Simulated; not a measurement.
# Al$_{18}$As$_{17}$ (cell charge +3, with a compensating background) (cell with a defect): what the fields show

```
Al As
1.0
     0.00000   -7.00035    6.64117
     6.06248    3.50017    6.64117
    -6.06248    3.50017    6.64117
Al As
18 17
Direct
  0.41041 0.07807 0.40988
  0.11147 0.10693 0.77912
  0.43927 0.44732 0.11094
  0.77965 0.10693 0.11093
  0.11146 0.44731 0.43874
  0.43927 0.77913 0.77913
  0.77566 0.44332 0.77514
  0.11267 0.78033 0.11215
  0.77964 0.77913 0.43875
  0.75554 0.42321 0.34552
  0.34605 0.42321 0.75501
  0.72286 0.72167 0.05349
  0.05401 0.39052 0.05348
  0.39146 0.72584 0.39094
  0.75555 0.01371 0.75501
  0.05401 0.72167 0.72234
  0.39146 0.05913 0.05765
  0.05818 0.05913 0.39094
  0.23402 0.23063 0.90521
  0.56297 0.57340 0.23349
  0.90574 0.23064 0.23349
  0.23401 0.57340 0.56244
  0.56297 0.90168 0.90521
  0.90003 0.56770 0.89952
  0.23871 0.90637 0.23818
  0.90574 0.90167 0.56245
  0.84867 0.51634 0.51373
  0.51425 0.51634 0.84815
  0.84903 0.84566 0.17748
  0.17800 0.51669 0.17747
  0.51883 0.84355 0.51831
  0.84868 0.18192 0.84815
  0.17800 0.84566 0.84851
  0.51884 0.18651 0.17536
  0.17588 0.18650 0.51831
```

All numbers below come from DFT PBE, scalar-relativistic, plane waves, PAW.

In a PAW calculation such maps are meaningful between the atoms, not at the nuclei.

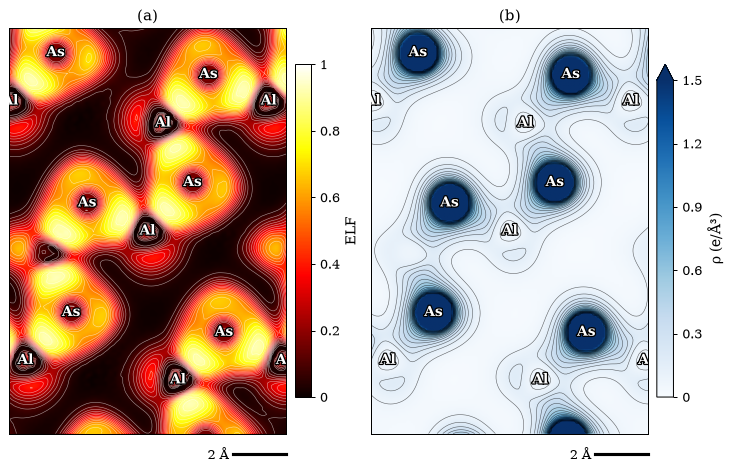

Figure 1. (a) ELF; (b) valence electron density on the (11̄0) plane of the calculation cell.

**Interpret the plot.**

- The plane passes through Al and As nuclei.
- Atoms just off the plane (Al, 0.4 Å away) can leave unmarked features too.
- Al–As (2.47 Å): the density is about 0.46 e/Å³ at the midpoint; the ELF peaks at about 0.95 between the atoms, as expected for a covalent bond.
- Al–As (2.49 Å): ρ at the midpoint is about 0.44 e/Å³; the ELF peaks at about 0.90 between the atoms (a covalent bond).
- Between the atoms the lowest density in this plane is 0.009 e/Å³.

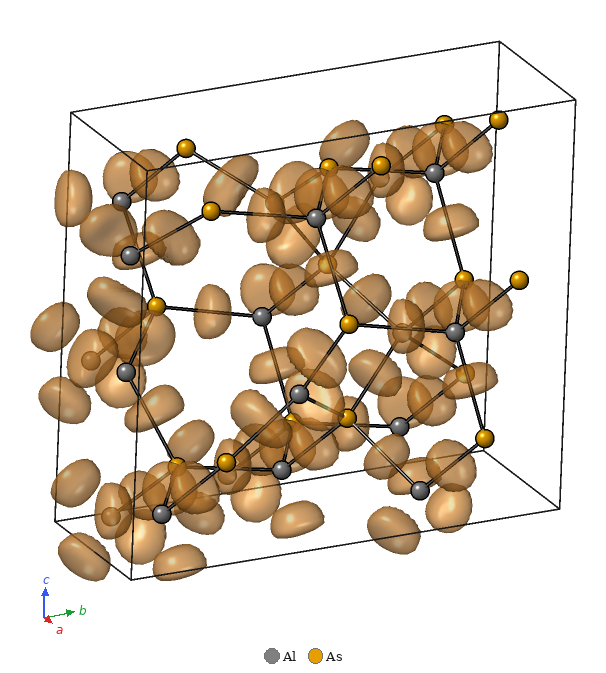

Figure 2. Isosurface of the ELF at 0.8 (orange), seen slightly off an axis. Core shells and regions of very low density are left out. Sticks mark near contacts.

**Identify the bonds, lone pairs and shells in this picture.**

The surface consists of 68 regions between bonded Al–As atoms (shared pairs), counted in one cell of 35 atoms. Regions shared between cells count once. Along the contacts the grid gives the following. Al–As (2.40 Å): the ELF peaks at about 0.90 between the atoms, as expected for localised, covalent bonding. Al–As (2.45 Å): the ELF peaks at about 0.95 between the atoms: a covalent bond.

**Does the calculation make it a metal, or give it a gap?**

It is gapped, with a Kohn–Sham gap of 1.4 eV at the computed k-points, an upper bound to the gap of this method.

Timing: the PBE relaxation behind this (35 atoms in its input) took 2.5 min (wall time) on 4 threads of Arm Neoverse V2, with a peak memory of 2.9 GiB. The command was `dft run input.yaml --threads 4 --pin off --max-ram 10240MiB --backend cpu --events-out ev --progress --plain --runs-dir out`. The host was shared, and the program was a development build.
